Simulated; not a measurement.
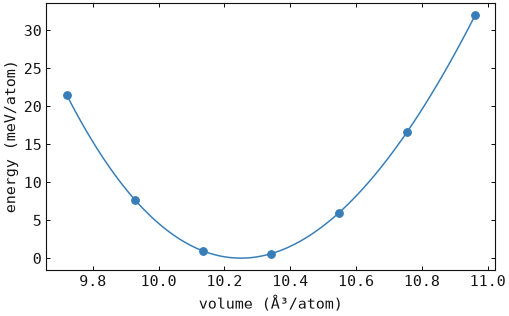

The plot gives the computed energy against volume for SiC, space group P6_3mc (No. 186).

Structure:
```yaml
crystal:
  lattice:
    - [3.07600, 0.00000, 0.00000]
    - [-1.53800, 2.66389, 0.00000]
    - [0.00000, 0.00000, 5.04800]
  atoms:
    - { symbol: Si, position: [0.66667, 0.33333, 0.50000] }
    - { symbol: Si, position: [0.33333, 0.66667, 0.00000] }
    - { symbol: C, position: [0.66667, 0.33333, 0.88500] }
    - { symbol: C, position: [0.33333, 0.66667, 0.38500] }
```

Method: plane-wave DFT, no spin polarisation; energies at scaled volumes of the given cell, shape and fractions fixed, counted from the fit's minimum, third-order Birch-Murnaghan fit. Level: r2SCAN with D3(BJ).

k mesh 10×10×5; occupations Fermi–Dirac; smearing width 0.05 eV; potentials built-in PAW; wave cutoff 500 eV; density cutoff 2000 eV.

From this curve and the settings, what does the calculation give for the pressure at the same points?

The pressure falls from 13.59 GPa at volume 9.72 Å³/atom to −13.63 GPa at 10.96 Å³/atom, and changes sign near 10.25 Å³/atom.

```tsv
volume (Å³/atom)	pressure (GPa)
9.72	13.59
9.93	7.87
10.13	2.68
10.34	-2.02
10.55	-6.27
10.75	-10.13
10.96	-13.63
```

Limits of the calculation: the atomic fractions, and in a volume scan the shape, are frozen while scaling, which makes layered, chain and framework solids too stiff.

Cost: the r2SCAN+D3(BJ) equation of state behind this (4 atoms in its input) took 58 s (wall time) on 2 threads of Intel Xeon at 2.5 GHz (Skylake/Cascade Lake). The host was shared with other jobs. The program was a development build.
